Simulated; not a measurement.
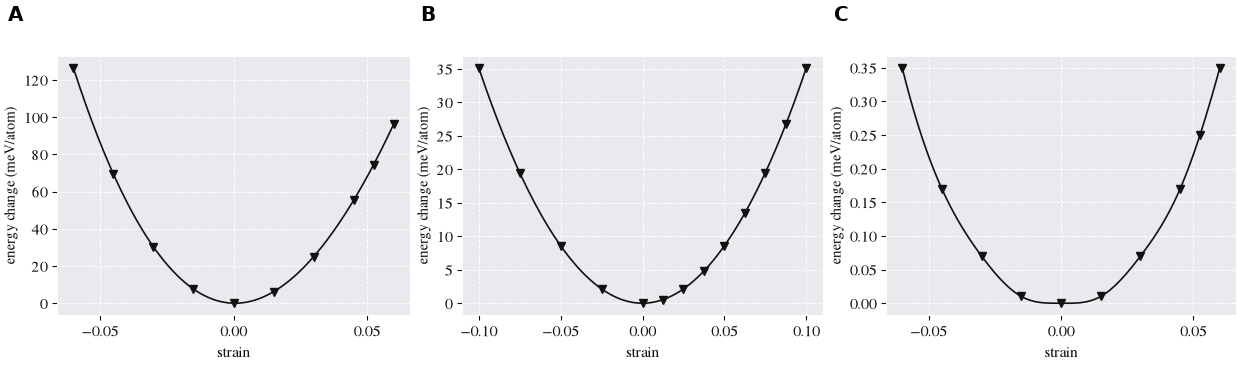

Each panel shows the energy change against strain for one of these solids: AlN, F-43m (No. 216), 10.4 Å³/atom, strain pattern [1, 1, 0, 0, 0, 0]; Na, I4/mmm (No. 139), 37.6 Å³/atom, strain pattern [0, 0, 0, 0, 0, 1]; ZrO₂, Fm-3m (No. 225), 10.9 Å³/atom, strain pattern [0, 0, 0, 1, 0, 0].

How it was computed, with an electronic-structure code: homogeneous strain of a crystal along one Voigt pattern with engineering shear, fractional coordinates fixed, by plane-wave density functional theory with PAW datasets, free energies less that of the undisturbed cell, pressure positive in compression; scalar-relativistic. Level: r2SCAN, no spin polarisation.

Which panel belongs to which solid?

A is AlN (energy change from 0 meV/atom to 127 meV/atom); B is ZrO₂ (energy change from 0.00 meV/atom to 35.15 meV/atom); C is Na (energy change from 0.00 meV/atom to 0.35 meV/atom).

For AlN, limits of the calculation: reference crystal is not relaxed.

For Na, limits of the calculation: reference crystal is not relaxed.

For ZrO₂, limits of the calculation: reference crystal is not relaxed.

Cost: 23 of the runs behind this (r2SCAN single point) needed 6.4 to 15 s of wall time each (median 12 s), on one thread of Intel Xeon at 2.5 GHz (Skylake/Cascade Lake), where recorded. Some hosts were shared, so the times are rough. The program was a development build.
